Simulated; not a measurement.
Consider BN.

```
B N
1.0
     3.62465    0.00000    0.00000
     0.00000    0.00000   -3.62465
     0.00000    3.62465    0.00000
B N
4 4
Direct
  0.50000 0.50000 0.00000
  0.00000 0.50000 0.50000
  0.00000 0.00000 0.00000
  0.50000 0.00000 0.50000
  0.25000 0.75000 0.25000
  0.75000 0.75000 0.75000
  0.75000 0.25000 0.25000
  0.25000 0.25000 0.75000
```

Space group F-43m; a structure taken from a database or generated by program, which may or may not match a known phase.

Theory: DFT PBE, scalar-relativistic, plane waves, PAW.

Q: What will maps of the valence pseudo-density and electron localisation function show?

A: B–N (1.57 Å): the density is about 1.4 e/Å³ at the midpoint; the ELF peaks at about 0.95 between the atoms; a polar covalent bond.
Bader's partition of the density gives B +2.16 and N −2.16 e.

Q: Does the calculation give a band gap?

A: It is gapped, with a Kohn–Sham gap of 4.5 eV on the k-point mesh, an upper bound to the gap of this method.

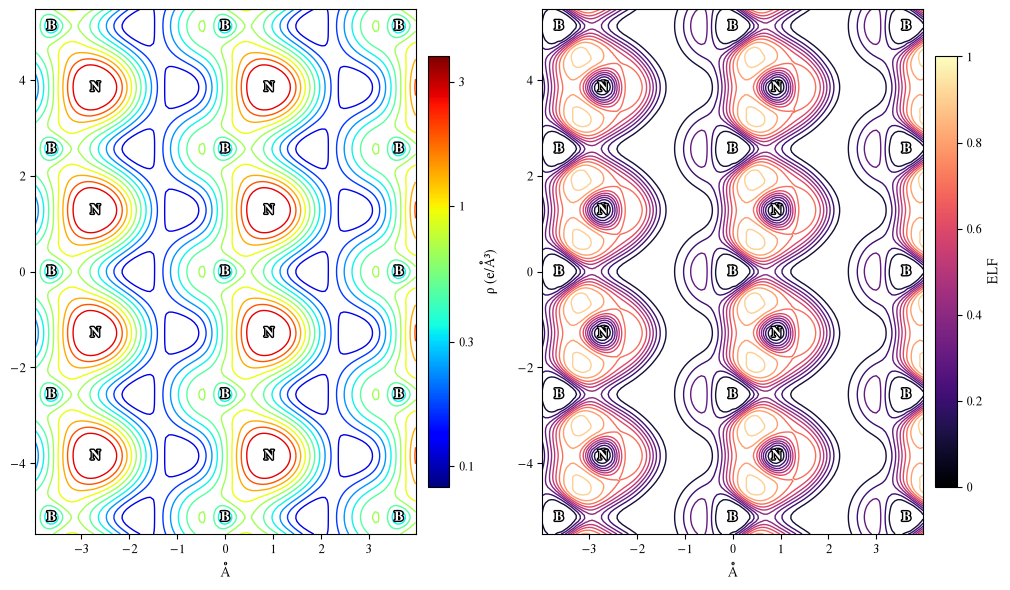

Computed valence pseudo-density and electron localisation function on the (011) plane of the conventional cell, in this order. 
